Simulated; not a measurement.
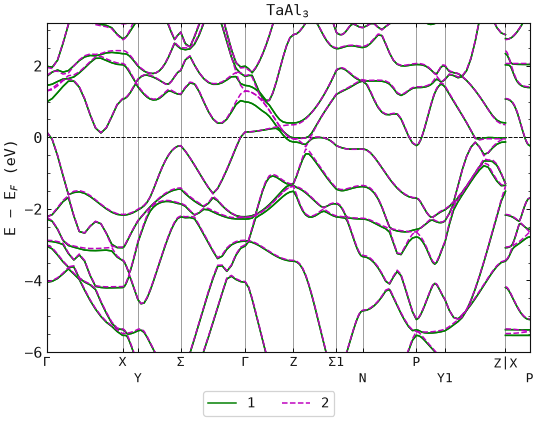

Band structures of TaAl$_{3}$, space group I4/mmm (No. 139), 4 atoms in the primitive cell (a = 3.841 Å, c = 8.540 Å (tetragonal axes)), by two methods on the same cell. Each is counted from its own Fermi level.

**Which curve is which? The methods: PBEsol+SOC, PBEsol.**

1 is PBEsol+SOC; 2 is PBEsol. PBEsol+SOC gives a metal and PBEsol gives a metal. Spin-orbit coupling splits levels that are degenerate without it.

Settings. PBEsol+SOC: built-in PAW, spin-orbit coupling, no magnetisation, 10×10×10 k mesh, 420 eV cutoff, Fermi-Dirac smearing of 0.05 eV. PBEsol: built-in PAW, no spin polarisation, no spin-orbit coupling, 10×10×10 k mesh, 420 eV cutoff, Fermi-Dirac smearing of 0.05 eV.

In reduced coordinates of the cell that was run, X is (0, 0, 0.5), Y is (−0.101, 0.101, 0.5), Σ is (−0.301, 0.301, 0.301), Z is (0.5, 0.5, −0.5), Σ1 is (0.301, 0.699, −0.301), N is (0, 0.5, 0), P is (0.25, 0.25, 0.25) and Y1 is (0.5, 0.5, −0.101). Bands are joined in order of energy. The PAW data sets were made with another functional.

Wall time of the runs with 4 atoms in the input: PBEsol band structure, 6.9 s on 2 threads of Intel Xeon Platinum 8259CL (Skylake/Cascade Lake); PBEsol band structure with spin-orbit coupling, 52 s on 2 threads of Arm Neoverse V1. The times give a sense of scale, and aren't a controlled comparison. The hosts were shared, and the program was a development build.
